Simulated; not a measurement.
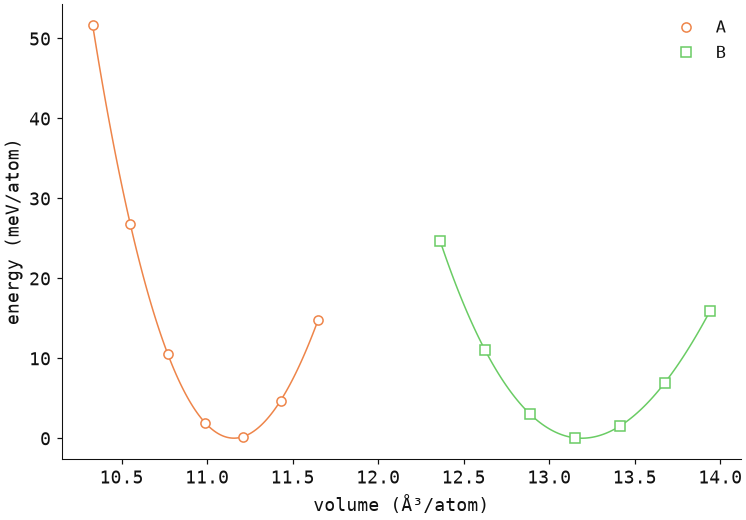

The figure compares two calculations of the energy against volume, each curve from its own zero. The first is for PbO₂, space group Fm-3m (No. 225).

The cell holds 3 atoms.

Computed with an electronic-structure code: plane-wave DFT, no spin polarisation; energies at scaled volumes of the given cell, shape and fractions fixed, counted from the fit's minimum, third-order Birch-Murnaghan fit. Level: PBE.

| setting | value |
| --- | --- |
| k mesh | 9×9×9 |
| occupations | Fermi–Dirac |
| smearing width | 0.05 eV |
| potentials | built-in PAW |
| wave cutoff | 420 eV |
| density cutoff | 1680 eV |

In the second, Pb is replaced by Zr on all its sites, which gives ZrO₂ in the same structure.

Question: Which of A and B is the second calculation, and what did the change do?

Answer: A. The equilibrium volume falls from 13.19 to 11.16 Å³/atom (−15 %) and the bulk modulus rises from 134 to 236 GPa (+76 %).

For PbO₂, limits of the calculation: spin-orbit coupling left out, heavy elements.

V0 and the bulk modulus come from third-order Birch–Murnaghan fits.

Of two timed runs behind this (PBE equation of state; inputs of 3 atoms), the shorter took 13 s of wall time and the longer 14 s, on one thread of Intel Xeon at 2.3 GHz. The hosts were shared, and the program was a development build.
